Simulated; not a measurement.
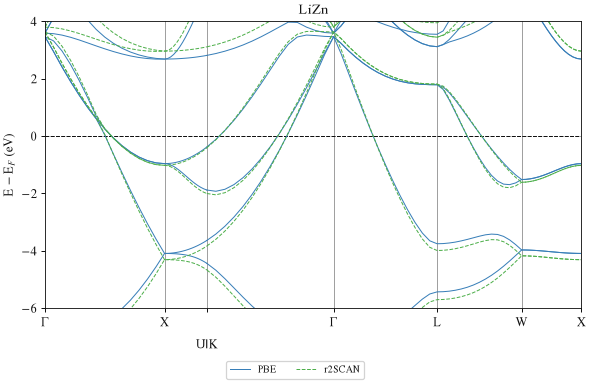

Band structures of LiZn, space group Fd-3m, 4 atoms in the cell, by two methods on the same cell. Each is counted from its own Fermi level.

What changes from one method to the other?

Both give a metal. The 3 bands that come within 1 eV of the Fermi level differ by 0.10 eV on average and by 0.24 eV at most (at L).

Settings. PBE: DFT PBE, scalar-relativistic, plane waves, PAW, no spin polarisation, 12×12×12 k mesh, 420 eV cutoff, Gaussian smearing of 0.1 eV. r2SCAN: DFT r2SCAN, scalar-relativistic, plane waves, PAW, no spin polarisation, 12×12×12 k mesh, 500 eV cutoff, Gaussian smearing of 0.1 eV.

Cost: of two timed runs behind this (inputs of 4 atoms), the shorter needed 47 s of wall time and the longer 63 s, on one thread of Intel Xeon Platinum 8375C (Ice Lake). The hosts were shared with other jobs. The program was a development build.
